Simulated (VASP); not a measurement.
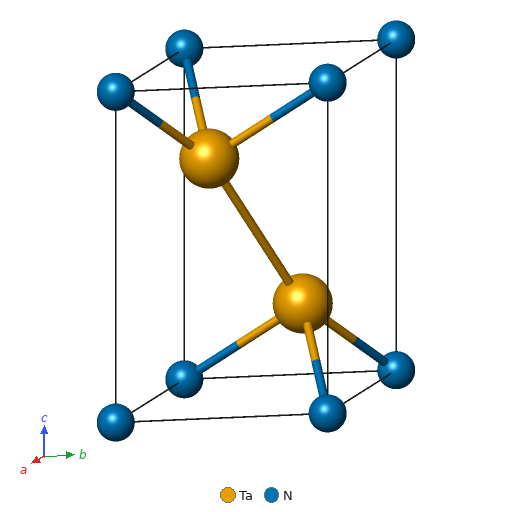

System: Ta₂N, space group P-3m1 (No. 164). The picture shows the conventional cell.

Starting cell:
```cif
data_structure
_symmetry_space_group_name_H-M 'P 1'
_symmetry_Int_Tables_number 1
_cell_length_a 3.1129
_cell_length_b 3.1129
_cell_length_c 4.8698
_cell_angle_alpha 90.000
_cell_angle_beta 90.000
_cell_angle_gamma 120.000
_cell_volume 40.87
loop_
_atom_site_label
_atom_site_type_symbol
_atom_site_fract_x
_atom_site_fract_y
_atom_site_fract_z
_atom_site_occupancy
Ta1 Ta 0.33333 0.66667 0.25471 1
Ta2 Ta 0.66667 0.33333 0.74529 1
N1 N 0.00000 0.00000 0.00000 1
```

How it was computed, with VASP 6.6.1: plane-wave DFT, no spin polarisation; energies at scaled volumes of the given cell, shape and fractions fixed, counted from the fit's minimum, third-order Birch-Murnaghan fit. Level: PBEsol.

- k mesh: 10×10×6
- occupations: Fermi–Dirac
- smearing width: 0.05 eV
- potentials: VASP PAW PBE potentials, recommended
- wave cutoff: 520 eV

Predict the energy and pressure against volume. The volume takes the values 12.80, 13.08, 13.35, 13.62, 13.89, 14.17, 14.44 Å³/atom.

A third-order Birch–Murnaghan fit gives V0 = 13.22 Å³/atom, B0 = 303 GPa and B′ = 4.4. The energy is 12.89 meV/atom at volume 12.80 Å³/atom and 91.22 meV/atom at 14.44 Å³/atom; the lowest computed point is at volume 13.35 Å³/atom (1.23 meV/atom), and no other minimum shows. The pressure falls from 10.20 GPa at volume 12.80 Å³/atom to −22.18 GPa at 14.44 Å³/atom, and changes sign near 13.22 Å³/atom.

```csv
volume (Å³/atom),energy (meV/atom),pressure (GPa)
12.80,12.89,10.20
13.08,1.43,3.21
13.35,1.23,-3.05
13.62,11.11,-8.65
13.89,30.02,-13.67
14.17,57.00,-18.16
14.44,91.22,-22.18
```

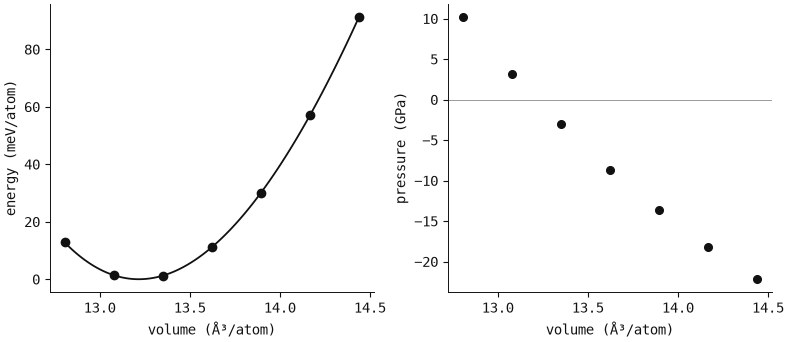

Keep in mind: the atomic fractions, and in a volume scan the shape, are frozen while scaling, which makes layered, chain and framework solids too stiff.

Wall times with 3 atoms in the input: PBEsol equation of state (7 runs), 19 s to 2.5 min each; PBEsol single point, 22 s. They ran on one MPI rank of Intel Xeon 6975P-C (Granite Rapids). Launch command: `mpirun -np 1 vasp_std > vasp.out`. This isn't a like-for-like benchmark. The hosts were shared with other jobs.
